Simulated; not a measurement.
Geometry relaxation, with input and output: ZnIn₁₅P₁₆ (charge −1) (part 3 of 3)

ZnIn₁₅P₁₆ (defect cell, 32 atoms in the cell, total charge −1); DFT LDA, scalar-relativistic, plane waves, PAW, no spin polarisation; cutoff 420 eV, 2×2×2 k-mesh, Gaussian smearing of 0.01 eV. The structure derives from a Materials Project entry. It belongs to a series of runs on one base structure; here: Zn on a In site (a), charge -1, atoms relaxed at the host's cell.

## Trajectory as extended XYZ (Å, eV, eV/Å), 3 of the 4 frames kept, from step=1 to step=4
```
32
Lattice="-5.8280 -5.8280 5.8280 5.8280 -5.8280 -5.8280 5.8280 5.8280 5.8280" Properties=species:S:1:pos:R:3:forces:R:3 step=1 energy=-96718.59166
Zn    2.9393    2.8881    5.8519   -0.0011   0.0491  -0.1159
In   -0.0263   -0.0371   -0.0171   -0.1284  -0.1013  -0.1600
In    5.8667   -2.9012    2.8826    0.0488   0.1082  -0.0697
In    2.9032   -5.8655   -2.9480   -0.1163  -0.0551  -0.0770
In    5.8644   -2.9349   -2.8811    0.0823  -0.1040   0.0710
In   -2.9085   -2.9165    5.8317   -0.0077   0.0031  -0.0165
In    0.0373    0.0283    5.8110    0.0222   0.0248  -0.0741
In    5.8031    2.9272    2.9475   -0.0819   0.1219   0.0488
In    2.9188   -2.9202    5.8255   -0.0074   0.0125   0.0026
In   -0.0267   -5.7997    0.0172    0.1008  -0.0939  -0.0417
In    2.9213   -2.9169   -0.0018   -0.0074  -0.0001   0.0060
In    5.8640   -0.0370    0.0173    0.0137  -0.0046   0.0376
In    2.9357   -5.8645    2.9466   -0.0562   0.1161  -0.1196
In   -2.8920   -5.7974    2.8798    0.1088   0.0642  -0.0716
In   -0.0271   -2.9348    2.8811    0.0980   0.0280   0.0851
In    2.9031    0.0293    2.9465   -0.0665   0.0111   0.0013
P     7.3774   -1.5511    1.3528    0.0401  -0.0249   0.1528
P     4.3846   -4.3748   -4.3642    0.0263   0.0232   0.0242
P     4.3838   -1.4596    4.3615    0.0288  -0.0340  -0.0054
P     1.4627   -4.3833   -1.4664    0.0264  -0.0177  -0.0116
P     4.3752   -1.4502   -1.4681   -0.0210   0.0014  -0.0051
P     1.4521   -7.2794    1.4578   -0.0104  -0.0005  -0.0380
P     4.3761   -4.3825    1.4652   -0.0318  -0.0164   0.0113
P     4.2579    4.2933    4.4304    0.3091  -0.1926   0.3157
P     1.4537   -1.4599    7.2916    0.0099  -0.0287   0.0166
P    -1.4876   -4.2960    1.3756   -0.4096   0.0145   0.0187
P     1.4623   -1.4516    1.4644    0.0285   0.0050   0.0054
P     4.3852    1.4462    1.4578    0.0307  -0.0356  -0.0298
P     1.4519   -4.3758    4.3614   -0.0100   0.0406  -0.0042
P    -4.3741   -4.3820    4.3711    0.0146  -0.0109   0.0175
P    -1.4445   -1.4520    4.3699    0.0111  -0.0059   0.0264
P     1.5576    1.5297    4.4629   -0.0443   0.1025  -0.0006
32
Lattice="-5.8280 -5.8280 5.8280 5.8280 -5.8280 -5.8280 5.8280 5.8280 5.8280" Properties=species:S:1:pos:R:3:forces:R:3 step=3 energy=-96718.62134
Zn    2.9207    2.9092    5.8281   -0.0001   0.0005  -0.0012
In   -0.0287   -0.0399   -0.0273    0.0001   0.0001   0.0011
In    5.8699   -2.8921    2.8778   -0.0002  -0.0007   0.0004
In    2.8943   -5.8678   -2.9503    0.0006   0.0002   0.0004
In    5.8704   -2.9447   -2.8793   -0.0006   0.0002  -0.0003
In   -2.9072   -2.9187    5.8273    0.0000   0.0002  -0.0001
In    0.0419    0.0309    5.8007   -0.0001  -0.0003   0.0010
In    5.7992    2.9360    2.9487    0.0003  -0.0009  -0.0003
In    2.9209   -2.9185    5.8275   -0.0002   0.0000  -0.0004
In   -0.0288   -5.7972    0.0255    0.0004  -0.0002  -0.0003
In    2.9206   -2.9187   -0.0006    0.0000   0.0001  -0.0002
In    5.8704   -0.0400    0.0254   -0.0007   0.0005  -0.0002
In    2.9472   -5.8683    2.9490   -0.0009   0.0006  -0.0007
In   -2.8811   -5.7974    2.8779   -0.0004   0.0001   0.0003
In   -0.0286   -2.9448    2.8779    0.0002   0.0003   0.0002
In    2.8942    0.0312    2.9487    0.0007  -0.0006  -0.0001
P     7.3815   -1.5514    1.3665    0.0025  -0.0021  -0.0026
P     4.3869   -4.3778   -4.3628   -0.0004   0.0000   0.0000
P     4.3864   -1.4590    4.3613    0.0002  -0.0005   0.0006
P     1.4612   -4.3844   -1.4667    0.0006   0.0003   0.0002
P     4.3800   -1.4528   -1.4666   -0.0002   0.0001   0.0000
P     1.4550   -7.2806    1.4585   -0.0004  -0.0001   0.0004
P     4.3800   -4.3846    1.4652    0.0004   0.0000   0.0003
P     4.2877    4.2763    4.4607   -0.0022  -0.0016   0.0012
P     1.4546   -1.4592    7.2930    0.0000   0.0000   0.0006
P    -1.5402   -4.2859    1.3668   -0.0016   0.0020  -0.0025
P     1.4613   -1.4525    1.4651    0.0001   0.0000   0.0004
P     4.3868    1.4435    1.4586   -0.0006   0.0005  -0.0002
P     1.4551   -4.3778    4.3614   -0.0005  -0.0002   0.0000
P    -4.3732   -4.3844    4.3678   -0.0002  -0.0002   0.0003
P    -1.4416   -1.4527    4.3678    0.0006   0.0000   0.0003
P     1.5536    1.5426    4.4604    0.0025   0.0018   0.0017
32
Lattice="-5.8280 -5.8280 5.8280 5.8280 -5.8280 -5.8280 5.8280 5.8280 5.8280" Properties=species:S:1:pos:R:3:forces:R:3 step=4 energy=-96718.62134
Zn    2.9207    2.9092    5.8281   -0.0001   0.0005  -0.0012
In   -0.0287   -0.0399   -0.0273    0.0001   0.0001   0.0011
In    5.8699   -2.8921    2.8778   -0.0002  -0.0007   0.0004
In    2.8943   -5.8678   -2.9503    0.0006   0.0002   0.0004
In    5.8704   -2.9447   -2.8793   -0.0006   0.0002  -0.0003
In   -2.9072   -2.9187    5.8273   -0.0001   0.0002  -0.0001
In    0.0419    0.0309    5.8007   -0.0001  -0.0003   0.0010
In    5.7992    2.9360    2.9487    0.0003  -0.0009  -0.0003
In    2.9209   -2.9185    5.8275   -0.0002   0.0000  -0.0004
In   -0.0288   -5.7972    0.0255    0.0004  -0.0002  -0.0003
In    2.9206   -2.9187   -0.0006    0.0000   0.0001  -0.0002
In    5.8704   -0.0400    0.0254   -0.0007   0.0005  -0.0002
In    2.9472   -5.8683    2.9490   -0.0009   0.0006  -0.0007
In   -2.8811   -5.7974    2.8779   -0.0004   0.0001   0.0003
In   -0.0286   -2.9448    2.8779    0.0002   0.0003   0.0002
In    2.8942    0.0312    2.9487    0.0007  -0.0006  -0.0001
P     7.3815   -1.5514    1.3665    0.0025  -0.0021  -0.0026
P     4.3869   -4.3778   -4.3628   -0.0004   0.0000   0.0000
P     4.3864   -1.4590    4.3613    0.0002  -0.0005   0.0006
P     1.4612   -4.3844   -1.4667    0.0006   0.0003   0.0002
P     4.3800   -1.4528   -1.4666   -0.0002   0.0001   0.0000
P     1.4550   -7.2806    1.4585   -0.0004  -0.0001   0.0004
P     4.3800   -4.3846    1.4652    0.0004   0.0000   0.0003
P     4.2877    4.2763    4.4607   -0.0022  -0.0016   0.0012
P     1.4546   -1.4592    7.2930    0.0000   0.0000   0.0006
P    -1.5402   -4.2859    1.3668   -0.0016   0.0020  -0.0025
P     1.4613   -1.4525    1.4651    0.0001   0.0000   0.0004
P     4.3868    1.4435    1.4586   -0.0006   0.0005  -0.0002
P     1.4551   -4.3778    4.3614   -0.0005  -0.0002   0.0000
P    -4.3732   -4.3844    4.3678   -0.0002  -0.0002   0.0003
P    -1.4416   -1.4527    4.3678    0.0006   0.0000   0.0003
P     1.5536    1.5426    4.4604    0.0025   0.0018   0.0016
```

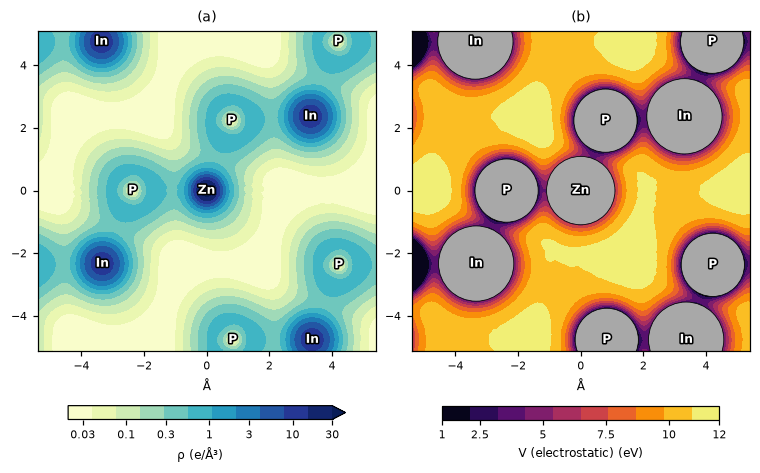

Figure 1. (a) valence charge density (pseudo); (b) electrostatic potential energy of an electron on the (101̄) plane of the calculation cell. Grey discs, where drawn, cover atomic cores. The section cuts through Zn, In and P sites. Zn–P (2.37 Å): ρ is about 0.49 e/Å³ halfway. In–P (2.54 Å): the density is about 0.46 e/Å³ at the midpoint. Away from the nuclei the density in this plane falls to 0.002 e/Å³ at its lowest. Outside the cores the potential energy rises away from the atoms and is highest about 2.2 Å from the nearest atoms; outside the discs it spans about 10 eV, and its zero is arbitrary. The fields are those of the smooth PAW valence density.

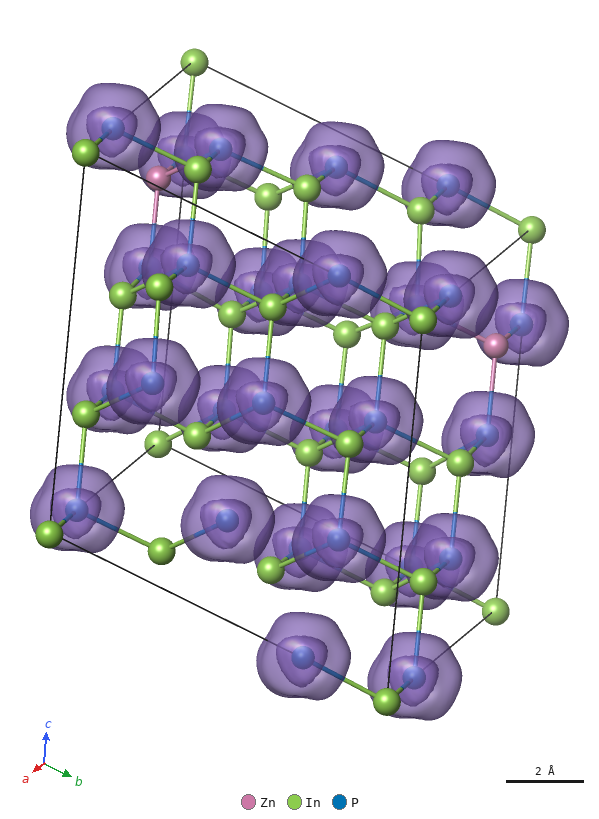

Figure 2. Isosurface of the electron localisation function at 0.7 (purple), seen slightly off an axis. Core shells and regions of very low density are left out. Sticks mark near contacts. The outline is the calculation cell. Values along the shortest contacts: Zn–P (2.37 Å): the ELF is about 0.60 at the midpoint. In–P (2.52 Å): the ELF is about 0.55 at the midpoint.

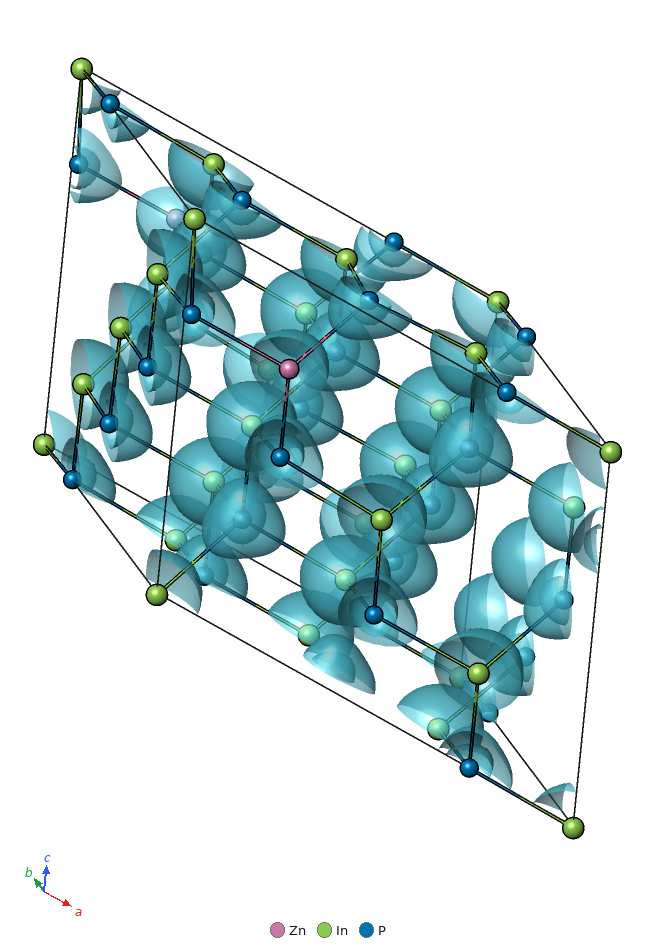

Figure 3. Isosurface of the valence charge density (pseudo) at 0.6 e/Å³ (cyan), seen slightly off an axis. Sticks mark near contacts. The outline is the calculation cell. At this value the density breaks into separate islands; it holds about 60 % of the electrons treated as valence (semicore included). It is pinched off along the Zn–P (2.37 Å) and In–P (2.52 Å) contacts. On the grid the lowest density along these lines, outside the cores, is 0.47 e/Å³ (Zn–P, 2.37 Å) and 0.47 e/Å³ (In–P, 2.52 Å).

Run time: the LDA relaxation behind this (32 atoms in its input) took 2.4 min on 4 threads of Intel Xeon at 2.7 GHz, with a peak memory of 2.6 GiB. Launch command: `dft run input.yaml --threads 4 --pin off --max-ram 8192MiB --backend cpu --events-out ev --progress --plain --runs-dir out`. The machine was shared, so the time is rough. The program was a development build.
